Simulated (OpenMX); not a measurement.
## Tc: 7 runs along one coordinate

System: Tc (P6₃/mmc, 2 atoms in the cell).
Method: Kohn-Sham DFT of a periodic cell, LDA, OpenMX 2013 LDA set, no spin polarisation (OpenMX 3.8.5).

The 7 runs differ only in the geometry, by an even scaling of the cell at fixed fractional positions. The structure derives from an entry of the Crystallography Open Database.

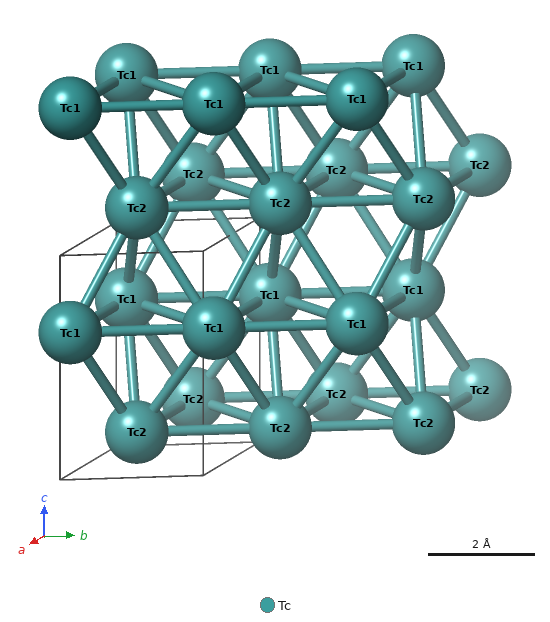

Figure 1. The structure of run 4 (ball-and-stick view of the cell of the calculation, repeated 2 × 3 × 2, seen slightly off an axis; atoms are numbered from 1 in the order of the input). An atom can appear more than once, as a periodic image.

## Input of run 4
```
System.CurrrentDirectory             ./
System.Name                          Tc
DATA.PATH                            ./DFT_DATA13
level.of.stdout                      1
level.of.fileout                     0
Species.Number                       1
<Definition.of.Atomic.Species
  Tc  Tc7.0-s3p2d2           Tc_CA13
Definition.of.Atomic.Species>

Atoms.Number                         2
Atoms.SpeciesAndCoordinates.Unit     FRAC
<Atoms.SpeciesAndCoordinates
    1  Tc    0.6666666667    0.3333333333    0.7500000000   7.500  7.500
    2  Tc    0.3333333333    0.6666666667    0.2500000000   7.500  7.500
Atoms.SpeciesAndCoordinates>

Atoms.UnitVectors.Unit               Ang
<Atoms.UnitVectors
     2.7400000000    0.0000000000    0.0000000000
    -1.3700000000    2.3729096064    0.0000000000
     0.0000000000    0.0000000000    4.3980000000
Atoms.UnitVectors>

scf.XcType                           LDA
scf.SpinPolarization                 off
scf.ElectronicTemperature            580.226
scf.energycutoff                     400.0
scf.maxIter                          100
scf.EigenvalueSolver                 band
scf.Kgrid                            11 11 7
scf.Mixing.Type                      rmm-diisk
scf.Init.Mixing.Weight               0.05
scf.Min.Mixing.Weight                0.001
scf.Max.Mixing.Weight                0.3
scf.Mixing.History                   25
scf.Mixing.StartPulay                8
scf.criterion                        1.0e-8
scf.stress.tensor                    on
MD.Type                              nomd
Band.dispersion                      on
Band.Nkpath                          9
<Band.kpath
   17   0.000000  0.000000  0.000000    0.500000  0.000000  0.000000  G M
   10   0.500000  0.000000  0.000000    0.333333  0.333333  0.000000  M K
   20   0.333333  0.333333  0.000000    0.000000  0.000000  0.000000  K G
    9   0.000000  0.000000  0.000000    0.000000  0.000000  0.500000  G A
   17   0.000000  0.000000  0.500000    0.500000  0.000000  0.500000  A L
   10   0.500000  0.000000  0.500000    0.333333  0.333333  0.500000  L H
   20   0.333333  0.333333  0.500000    0.000000  0.000000  0.500000  H A
    9   0.500000  0.000000  0.500000    0.500000  0.000000  0.000000  L M
    9   0.333333  0.333333  0.000000    0.333333  0.333333  0.500000  K H
Band.kpath>
```

Command:
```bash
openmx Tc.dat -nt 1 > Tc.std
```

Run 5 has the same physical settings and fractional positions; its lattice vectors (Å) are:
```
   2.758146    0.000000    0.000000
  -1.379073    2.388625    0.000000
   0.000000    0.000000    4.427127
```

## Results, with one run withheld

| run | volume per atom (Å³) | free energy per atom, from the lowest run given (meV) |
| --- | --- | --- |
| 1 | 13.440 | 40.63 |
| 2 | 13.726 | 12.68 |
| 3 | 14.011 | 0.00 |
| 4 | 14.297 | 0.98 |
| 5 | 14.583 | ? |
| 6 | 14.869 | 38.51 |
| 7 | 15.155 | 72.14 |

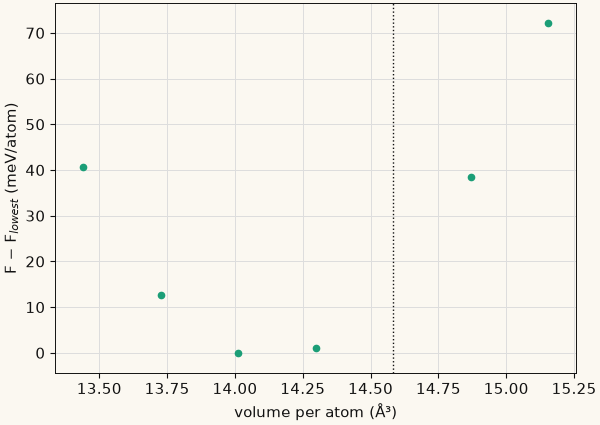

Figure 2. Free energy per atom of the runs given; the dotted line marks run 5.

Fit the runs given and predict run 5.

A cubic polynomial in V^(−2/3) (the Birch–Murnaghan form), fitted to the 6 runs given, misses them by at most 0.08 meV per atom. With x = V^(−2/3) − 0.17031 Å⁻², it reads F = −0.36655 − 1930.8 x + 1.2178e+06 x² + 2.8927e+06 x³ (meV per atom). At run 5 it gives 14.32 meV per atom, and the run itself gives 14.33. The fit has its minimum at 14.129 Å³ per atom, where V d²F/dV² gives 361 GPa. Cell shape and fractional positions are held, so this is the stiffness under even scaling; the relaxed bulk modulus wasn't computed.

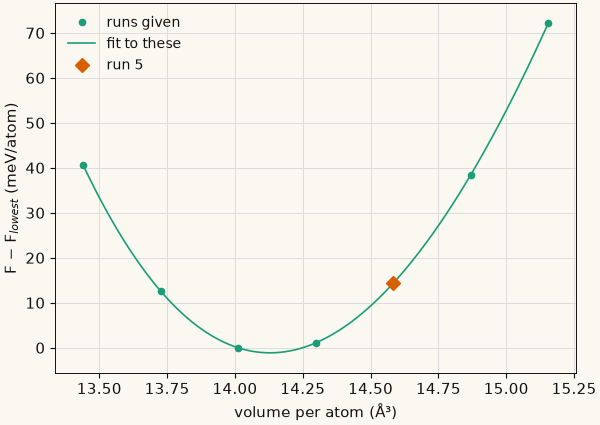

Figure 3. The fit and the withheld run.

## Some lines of the output (run 5)
```
[...]
  Cell_Volume =    196.826541508207 (Bohr^3)
        Total energy (Hartree) at MD = 1
   kloop=0
   kloop=1
   kloop=423
```

Notes: With a small basis of atomic orbitals these values can differ much from converged plane-wave results.

Wall time of the runs with 2 atoms in the input: LDA single point (6 runs), 3 to 3.5 min each; LDA band structure, 3.8 min. They ran on one thread of Arm Neoverse N1. Each time covers all that its run computed. The hosts were shared with other jobs.
